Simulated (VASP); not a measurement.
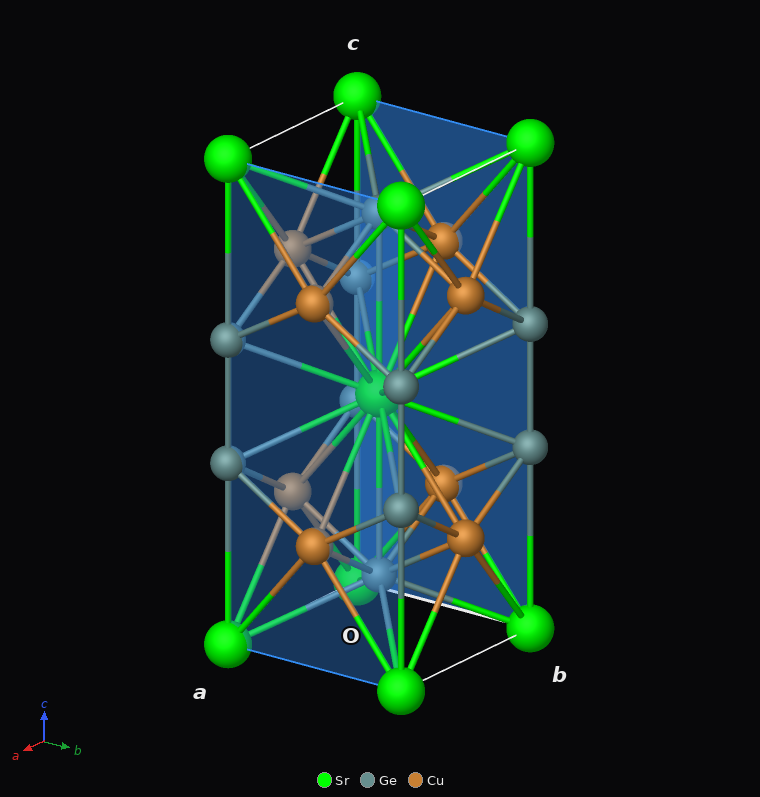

Crystal: SrCu₂Ge₂, a cell listed in the Materials Project, as set up for an electronic-structure calculation. Every member of one family of equally spaced planes, hx + ky + lz = a whole number, that cuts the unit cell is shaded (one member passes through the origin O). Geometry calculated from the standardised cell; symmetry tolerance 0.002 Å.

a = 4.243 Å, b = 4.243 Å, c = 10.233 Å, α = 90.00°, β = 90.00°, γ = 90.00°.

**Index the planes.**

(1 0 0); the opposite sign names the same planes. The member next to the origin meets the axes a at 1, b never, c never.

**What is the spacing?**

d = 4.243 Å.

**Which atoms of the cell lie in these planes (within 0.03 Å)?**

1 of the 2 Sr, 2 of the 4 Ge, 2 of the 4 Cu.

**The space group is I4/mmm, No. 139. How many reflections hkl are equivalent to this one (itself included), and does it occur?**

4 reflections are equivalent in the Laue class 4/mmm. The reflection is systematically absent, by the centring.

Timing: the PBE single point behind this (5 atoms in its input) needed 8.8 min (wall time) on one MPI rank of Intel Xeon Platinum 8488C (Sapphire Rapids). The command was `mpirun -np 1 vasp_std > vasp.out`. The host was shared with other jobs.
